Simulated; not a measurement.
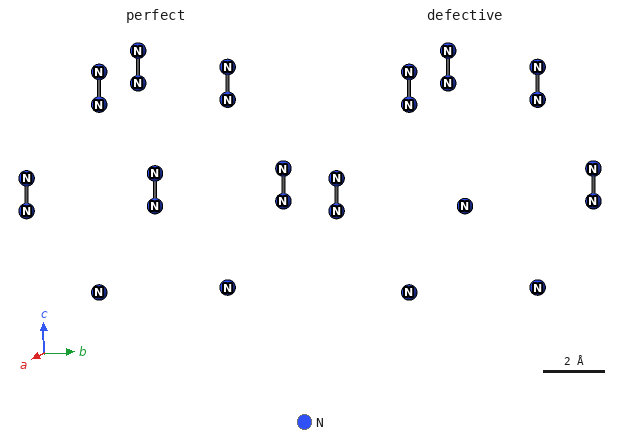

Left: perfect N. Right: the same region with one point defect, after relaxing the atoms in a supercell of 48 sites. Style: ball-and-stick. Shown: the atoms within 4.6 Å of one point, in a slice 5.0 Å thick across the line of sight, slightly off an axis.

The calculation used DFT PBEsol, scalar-relativistic, plane waves, PAW. (plane-wave cutoff 420 eV; k-point mesh 2 × 2 × 2; occupations gaussian; smearing width 0.01 eV; mesh shifted by (0.5, 0.5, 0.5); collinear spin) The cell is small and the k-mesh coarse, so the numbers are rough. The axes drawn are those of the host's conventional cell.

Q: Which defect is it?

A: A nitrogen atom is taken out (a vacancy).

The charge state of the cell is 0.

Q: What does the relaxation do around it?

A: Around the empty N site the host had 1 N at 1.10 Å; after relaxation the nearest atoms are 1 N at 1.10 Å. The cell's net moment is 3.00 μB. At a tolerance of 0.02 Å the relaxed supercell has space group R3.

Wall times, where recorded: PBEsol single point (48 atoms), 7 s on 4 threads of AMD EPYC 9R45 (Zen 5); PBEsol relaxation (47 atoms), 66 s on 4 threads of Arm Neoverse V2. Each time covers all that its run computed. The machines were shared with other jobs. The program was a development build.
